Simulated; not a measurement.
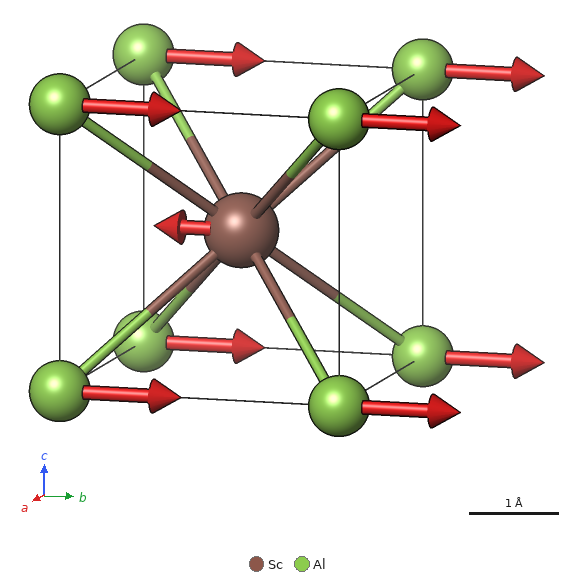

One vibrational mode of a crystal of ScAl at the zone centre. The red arrows are the displacements of the atoms (eigenvector over the root of the mass), of arbitrary overall length and sign. The picture is a ball-and-stick view of the cell of the calculation, seen slightly off an axis.

Method: DFT LDA, scalar-relativistic, plane waves, PAW.

The input:
```yaml
crystal:
  lattice:
    - [3.3103785509, 0.0, 0.0]
    - [0.0, 3.3103785509, 0.0]
    - [0.0, 0.0, 3.3103785509]
  atoms:
    - { symbol: Sc, position: [0.5, 0.5, 0.5] }
    - { symbol: Al, position: [0.0, 0.0, 0.0] }
basis:
  ecutwfc: 420
kpoints:
  mp_grid: { grid: [12, 12, 12] }
hamiltonian:
  xc: lda
scf:
  occupations: { method: fermi_dirac, width: 0.15 }
output:
  eigenvalues: true
phonons:
  method: dfpt
  eigenvectors: true
  qmesh: [2, 2, 2]
  temperatures: { t_max: 1000, t_step: 100 }
  qpath:
    path:
      - [[0.0, 0.0, 0.0], [0.0, 0.5, 0.0], [0.5, 0.5, 0.0], [0.0, 0.0, 0.0], [0.5, 0.5, 0.5], [0.0, 0.5, 0.0]]
      - [[0.5, 0.5, 0.5], [0.5, 0.5, 0.0]]
    npoints: 8
```

Run as
```bash
dft run input.yaml --threads 2 --pin off --max-ram 6144MiB --backend cpu --events-out ev --progress --plain --runs-dir out
```

The frequencies depend somewhat on the k-mesh and the smearing.

> Give the symmetry, activity and frequency of this mode.

This is the T₁u mode (triply degenerate; one member of the set is drawn) at 36.6 meV, the only optical level, infrared-active by symmetry. The Al sublattice moves against the Sc sublattice, along b; the kinetic energy is shared as Al 62 %, Sc 38 %. In this calculation the crystal has no gap, so free carriers would screen its infrared response.

Timing: the LDA phonon run behind this took 53 s of wall time on 2 threads of virtual AMD Turin (Zen 5), with a peak memory of 0.75 GiB. The host was shared, so the time is rough. The program was a development build.
